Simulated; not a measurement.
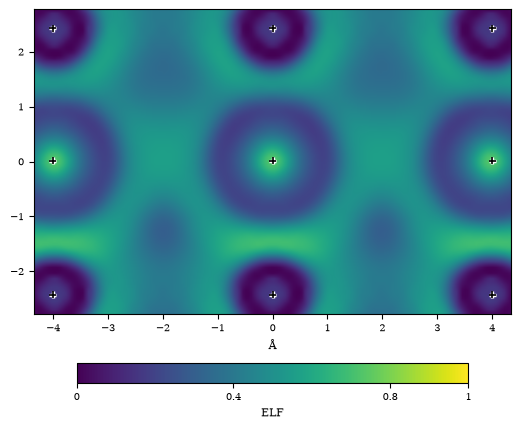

The ELF on a plane through atoms (crosses mark nuclei in the plane).

Theory: DFT PBEsol, scalar-relativistic, plane waves, PAW.

Candidates:
A. Ti, a = 5.39 Å, b = 5.43 Å, c = 5.71 Å, α = 108.12°, β = 111.02°, γ = 106.82°. Space group P1; computed without spin polarisation.
B. Al₃Ni₂, a = 4.00 Å, b = 4.00 Å, c = 4.86 Å, α = 90.00°, β = 90.00°, γ = 120.00°. Space group P-3m1; a cell that goes back to a database of computed crystals (as listed there, or changed since), not necessarily the ambient phase; computed without spin polarisation.

Q: Which candidate gave the map?

A: Candidate B: Al₃Ni₂ on the (010) plane of the conventional cell, which holds Al and Ni. Al–Ni (2.44 Å): the ELF peaks at about 0.70 between the atoms.

Of two timed runs behind this (PBEsol single point; inputs of 5 to 8 atoms), the shorter took 8.6 s of wall time and the longer 2.2 min, on 2 threads of Arm Neoverse V1 or Arm Neoverse V2. The hosts were shared with other jobs. The program was a development build.
